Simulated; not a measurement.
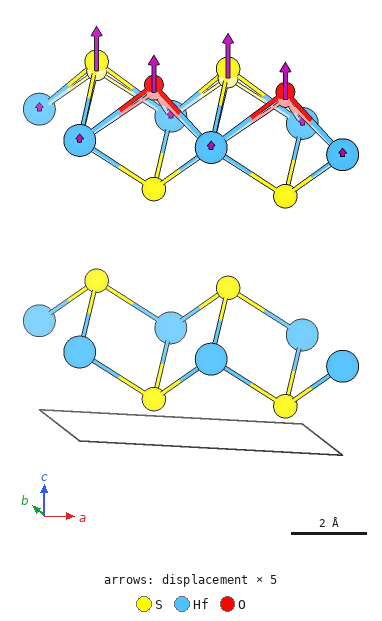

A constrained relaxation of a slab of composition Hf₂S₄O (cut from the P-3m1 phase). The starting structure is drawn faded, the final one solid; purple arrows show the displacements, 5 times their true length.

Style: ball-and-stick. Shown: the 2 × 1 repeat of the cell, outlined in the plane, without the vacuum, slightly off an axis.

Case: O put at a hollow S-S-S site. The slab is the (0 0 1) face of HfS2 with O on it. 3 atoms are held fixed.

Level of theory: DFT PBE+D3(BJ), scalar-relativistic, plane waves, PAW.

Input
```yaml
crystal:
  lattice:
    - [3.6058628441, 0.0, 0.0]
    - [-1.8029314221, 3.1227688256, 0.0]
    - [0.0, 0.0, 27.6832103944]
  atoms:
    - { symbol: S, position: [0.6666666667, 0.3333333333, 0.307045313] }
    - { symbol: Hf, position: [0.0, 0.0, 0.3596552272] }
    - { symbol: S, position: [0.3333333333, 0.6666666667, 0.4122651413] }
    - { symbol: S, position: [0.6666666667, 0.3333333333, 0.5162003993] }
    - { symbol: Hf, position: [0.0, 0.0, 0.5688441232] }
    - { symbol: S, position: [0.3333333333, 0.6666666667, 0.6215992489] }
    - { symbol: O, position: [0.6666666667, 0.3333333333, 0.6129297341], spin: 2.0 }
basis:
  ecutwfc: 420
kpoints:
  mp_grid: { grid: [9, 9, 1] }
hamiltonian:
  xc: pbe
  dispersion: d3bj
scf:
  occupations: { method: gaussian, width: 0.05 }
output:
  forces: true
  eigenvalues: true
  populations: true
  write_density: true
  write_potential: true
  elf: true
  volumetric_format: npy
magnetization:
  spin_polarized: true
relax:
  adjacent_minimum: "off"
  f_tol: 0.03
  max_steps: 70
  constraints: [{ sites: [0, 1, 2] }]
efield:
  axis: 3
  dipole_correction: true
  ramp_width: 0.04
```

Launched with:
```bash
dft run input.yaml --threads 1 --pin off --max-ram 2560MiB --backend cpu --events-out ev --progress --plain --runs-dir out
```

> Describe the change and its energy.

The largest move is that of S6, 0.25 Å along the normal (+c). Largest moves by element: S 0.25 Å, O 0.21 Å, Hf 0.05 Å. The cell stays as it was. Among the contacts that change: Hf5–S6 2.543 → 2.664 Å, Hf5–O7 2.413 → 2.499 Å, S4–Hf5 2.541 → 2.565 Å. Among the angles between lasting bonds that change: Hf5–S6–Hf5 90.3° → 85.2°, Hf5–O7–Hf5 96.7° → 92.4°. After 5 geometry steps the energy has fallen by 0.254 eV per cell of the calculation. The largest force component goes from 1.5 to 0.0032 eV/Å. The program noted that the starting moments weren't kept.

Limits of the set-up: the periodic images lie only 3.6 Å apart, so the values are limited by the cell's size.

Cost: the PBE+D3(BJ) relaxation behind this (7 atoms in its input) took 12 min on one thread of Intel Xeon at 2.5 GHz (Skylake/Cascade Lake), with a peak memory of 0.73 GiB. The host was shared with other jobs. The program was a development build.
